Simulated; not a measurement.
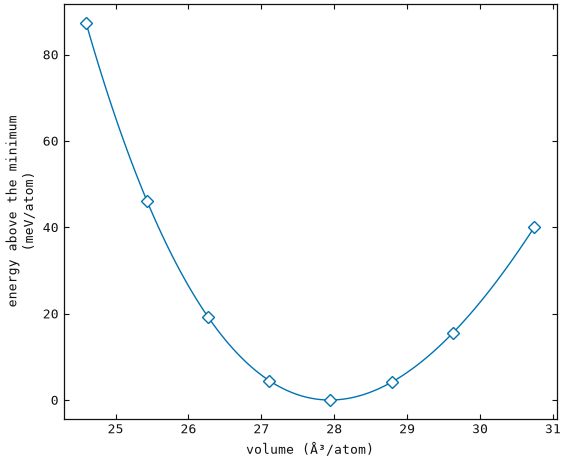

The figure shows the energy above the minimum against volume.

Calculation: third-order Birch-Murnaghan fit to density functional energies at scaled volumes of the given relaxed cell, shape and atoms relaxed at each volume (as far as symmetry leaves them free); energies count from the fitted minimum; plane waves with PAW datasets, Γ-centred k mesh. Level: PBEsol, no spin polarisation.

> For which of these solids was it computed?
A. CdSnAs₂, I-42d (No. 122)
B. SrSi₃Au, I4mm (No. 107)
C. Ti₃O₅, C2/m (No. 12)

A, CdSnAs₂: energy above the minimum from 0.0 meV/atom to 87.4 meV/atom, V0 27.94 Å³/atom, B0 54.7 GPa. The others give: Ti₃O₅, energy above the minimum from −0.1 meV/atom to 99.9 meV/atom, V0 10.62 Å³/atom, B0 172 GPa; SrSi₃Au, energy above the minimum from 0.0 meV/atom to 99.4 meV/atom, V0 19.03 Å³/atom, B0 91.3 GPa.

For CdSnAs₂, limits of the calculation: a crossing between the sampled k points may be missed; the gap is small or closes, and spin-orbit coupling could change it; narrow smearing for a metal.

For Ti₃O₅, limits of the calculation: no spin polarisation, a magnetic state may lie lower.

Wall time of the runs with 5 to 16 atoms in the input, where recorded: PBEsol fixed-volume relaxation (21 runs), 35 s to 2.7 min each; PBEsol cell relaxation (3 runs), 60 s to 3.4 min each. They ran on 2 to 4 threads of various AMD EPYC and Intel Xeon processors. The times give a sense of scale, and aren't a controlled comparison. The hosts were shared with other jobs. The program was a development build.
